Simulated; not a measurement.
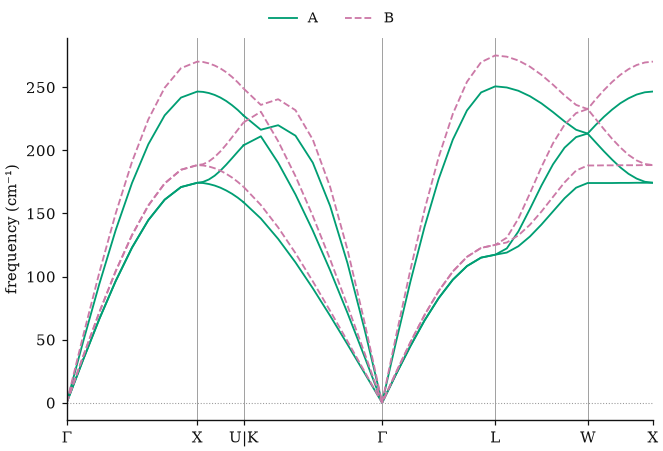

The figure compares two calculations of the phonon dispersion along Γ–X–U|K–Γ–L–W–X. The first is for Cu, space group Fm-3m (No. 225).

The given structure:
```cif
data_structure
_symmetry_space_group_name_H-M 'P 1'
_symmetry_Int_Tables_number 1
_cell_length_a 2.5370
_cell_length_b 2.5370
_cell_length_c 2.5370
_cell_angle_alpha 60.000
_cell_angle_beta 60.000
_cell_angle_gamma 60.000
_cell_volume 11.55
loop_
_atom_site_label
_atom_site_type_symbol
_atom_site_fract_x
_atom_site_fract_y
_atom_site_fract_z
_atom_site_occupancy
Cu1 Cu 0.00000 0.00000 0.00000 1
```

Calculation: harmonic phonon frequencies at points of high symmetry, interpolated from the force constants of a q mesh with the long-range term in polar insulators, imaginary frequencies are negative; plane waves with PAW datasets, Γ-centred k mesh. Level: PBEsol, no spin polarisation.

wave cutoff 420 eV; k mesh 20×20×20; occupations Fermi–Dirac; smearing width 0.15 eV; volume relative to the relaxed cell 1.02; phonon method linear response; q mesh 2×2×2.

In the second, the cell is compressed by 3.9 % in volume, to 11.09 Å³/atom.

Which of A and B is the second calculation, and what did the change do?

Answer. B. The highest frequency on the path rises from 250.7 to 275.2 cm⁻¹ (+10 %) and the lowest frequency at U rises from 158.9 to 171.1 cm⁻¹ (+7.7 %). The shift of the highest frequency on the path amounts to a Grüneisen parameter of 2.33.

For both, limits of the calculation: metal sensitive to the k mesh.

Cost: of two timed runs behind this (PBEsol phonon), the shorter took 40 s of wall time and the longer 41 s, on one thread of Intel Xeon 6975P-C (Granite Rapids). Launch command: `dft run input.yaml --threads 1 --pin off --max-ram 3072MiB --backend cpu --events-out ev --progress --plain --runs-dir out`. The hosts were shared, so the times are rough. The program was a development build.
